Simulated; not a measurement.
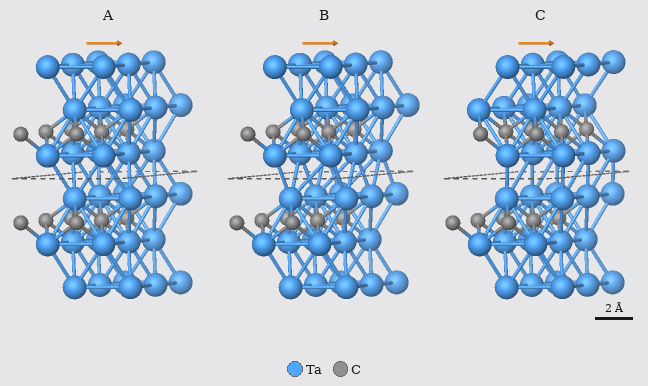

Energy scan for solid Ta2C (P-3m1), in which the crystal above a cut along the (0 0 1) plane of the conventional cell (between a plane of Ta below and one of Ta above, 2.43 Å apart) is slid rigidly by fractions of an in-plane lattice vector 3.10 Å long (a generalised stacking fault). One cut stands in each cell, which starts 9.8 Å high; nothing is relaxed, and the dashed outline marks the cut, the arrow on top the direction of slip. A ball-and-stick model of the layers on both sides of the cut, seen from the side, nearly along the cut plane.

Theory: DFT PBEsol, scalar-relativistic, plane waves, PAW. Settings: plane-wave cutoff 420 eV; k-point mesh 17 × 17 × 5; occupations gaussian; smearing width 0.15 eV; no spin polarisation. Energies (free energies at the smearing named) are counted from the relaxed crystal.

> Rank the frames from lowest to highest energy.

Lowest first: A (the slip 0.00, 0 mJ/m²), B (the slip 0.20, 536 mJ/m²), C (the slip 0.50, 1913 mJ/m²). Over the whole scan: the curve starts and ends at zero, since a full lattice vector restores the crystal. Its highest computed point is 1913 mJ/m² at slip 0.50, which the unstable stacking-fault energy of this rigid path equals or slightly exceeds. No local minimum shows among the points, so there is no metastable fault on this line. The path is symmetric about half-way. Relaxation across the fault would lower the values.

Cost: 6 of the runs behind this (PBEsol single point; inputs of 6 atoms) took 14 to 56 s of wall time each (median 50 s), on 2 threads of Intel Xeon Platinum 8259CL (Skylake/Cascade Lake). Launch command: `dft run input.yaml --threads 2 --pin off --max-ram 5120MiB --backend cpu --events-out ev --progress --plain --runs-dir out`. The hosts were shared, and the program was a development build.
